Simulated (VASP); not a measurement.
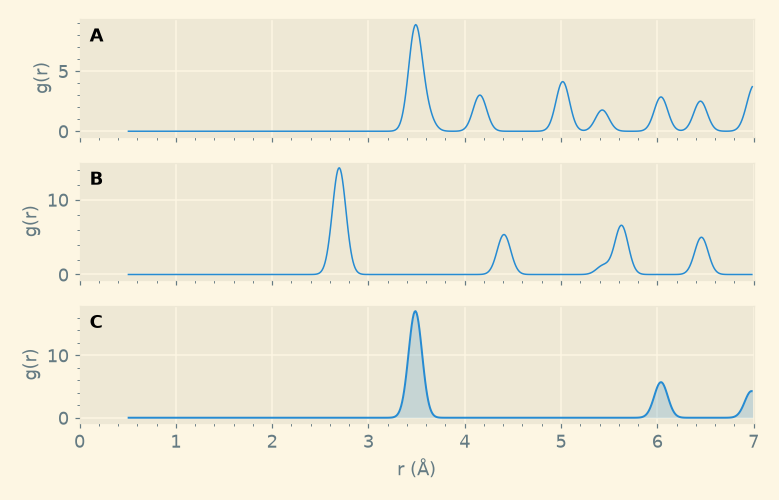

Calculated partial radial distribution functions of Te2Mo, each distance broadened by a Gaussian of σ = 0.07 Å. Basis of the simulation: the geometry relaxed with VASP 6.6.1, VASP Kohn-Sham DFT of a periodic cell, AM05, VASP PAW PBE potentials, recommended.

```cif
data_structure
_symmetry_space_group_name_H-M 'P 1'
_symmetry_Int_Tables_number 1
_cell_length_a 3.4881
_cell_length_b 3.4881
_cell_length_c 14.4934
_cell_angle_alpha 90.000
_cell_angle_beta 90.000
_cell_angle_gamma 120.000
_cell_volume 152.72
loop_
_atom_site_label
_atom_site_type_symbol
_atom_site_fract_x
_atom_site_fract_y
_atom_site_fract_z
_atom_site_occupancy
Te1 Te 0.66667 0.33333 0.37447 1
Te2 Te 0.33333 0.66667 0.87447 1
Te3 Te 0.66667 0.33333 0.12553 1
Te4 Te 0.33333 0.66667 0.62553 1
Mo1 Mo 0.66667 0.33333 0.75000 1
Mo2 Mo 0.33333 0.66667 0.25000 1
```

> Assign each lettered curve to its atom pair.

panel A is Te–Te (first distance 3.49 Å); panel B is Te–Mo (first distance 2.70 Å); panel C is Mo–Mo (first distance 3.49 Å).

> Tabulate the first and second shells, merging distances less than 0.12 Å apart and averaging over sites.

| pair | first shell (Å) | neighbours in it | second shell (Å) | neighbours in the second |
| --- | --- | --- | --- | --- |
| Te–Te | 3.49–3.61 | 7 Te per Te | 4.16 | 3 |
| Te–Mo | 2.70 | 3 Mo per Te | 4.41 | 3 |
| Mo–Mo | 3.49 | 6 Mo per Mo | 6.04 | 6 |

The AM05 cell relaxation behind this (6 atoms in its input) took 39 min on one MPI rank of AMD EPYC 7R43 (Zen 3). Command: `mpirun -np 1 vasp_std > vasp.out`. The host was shared with other jobs, which can slow a run.
